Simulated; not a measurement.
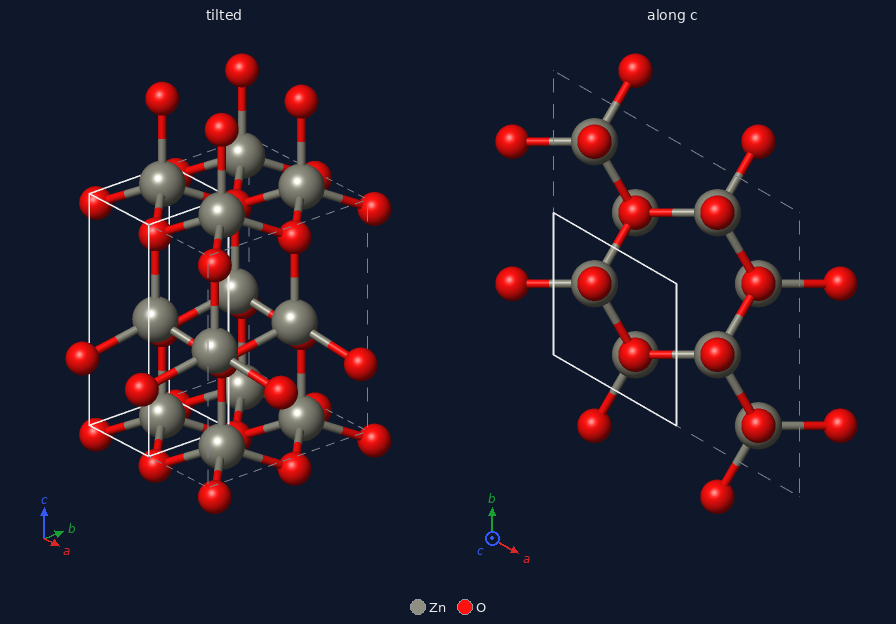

The image is a ball-and-stick drawing of a crystal, viewed slightly off an axis and along the c axis. The structure is repeated 2×2×1 times; solid lines mark one conventional unit cell. Some atoms of the next cells are drawn as well.

ZnO, space group P6_3mc (No. 186), a = 3.23 Å, b = 3.23 Å, c = 5.53 Å, α = 90.00°, β = 90.00°, γ = 120.00°.

Method used: unnamed code, DFT PBEsol, scalar-relativistic, plane waves, PAW. It ran with a basis cut at 420 eV, k-points on a 12×12×6 grid, Gaussian smearing of 0.02 eV, no spin polarisation.

Classify it as metallic or gapped, with the value.

A semiconductor at this level, with a gap of 0.52 eV.

What is the computed pressure?

The computed pressure is -7.6 GPa (stretched: it would shrink). The stress isn't hydrostatic: its largest component is 12.6 GPa in size.

The cell started as a structure listed in the Materials Project. Earlier steps of the study may have refined or changed the cell and positions. A calculation with the program used it as input.

At this level of theory the cell isn't at rest (stretched, at -8 GPa), so its distances can differ from those at equilibrium, the more so the softer the solid.

Time and hardware: the run behind this (4 atoms in its input, 2 SCF iterations) took 11 s (wall time) on one thread of Intel Xeon Platinum 8259CL (Skylake/Cascade Lake), with a peak memory of 0.44 GiB. Command: `dft run input.yaml --threads 1 --pin off --max-ram 2560MiB --backend cpu --events-out ev --progress --plain --runs-dir out`. The host was shared, and the program was a development build.
